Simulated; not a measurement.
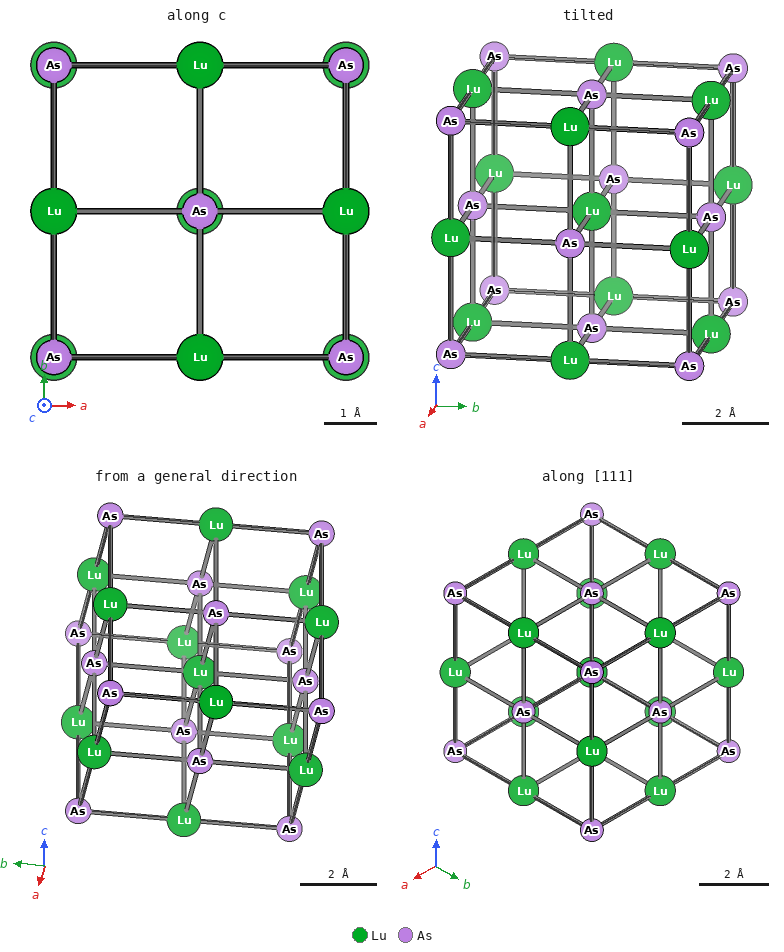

An orthographic ball-and-stick view of the structure, along the c axis, slightly off an axis, from a general direction and along [111]. Lines trace the edges of the conventional unit cell.

Bonding distances used: As–Lu up to 3.58 Å (cut-off distances).

> What composition does the cell have?

LuAs. The cell holds 4 Lu, 4 As, counting shared atoms by their share.

> Which Bravais lattice does it have?

Face-centred cubic.

> Give the space group.

Fm-3m (No. 225), with Lu on 4b and As on 4a.

> What is Lu bonded to?

Each Lu has six As in an octahedral arrangement at about 2.8 Å.

> What is the topology of the bonding, in broad terms?

The bonds build a three-dimensional framework.

The starting point was a structure listed in the Materials Project. Earlier steps of the study may have refined or changed the cell and positions. It was run through an electronic-structure code as a DFT input.

The run behind this (2 atoms in its input) took 7 s (wall time) on one thread of Arm Neoverse V1, with a peak memory of 0.43 GiB. The host was shared with other jobs. The program was a development build.
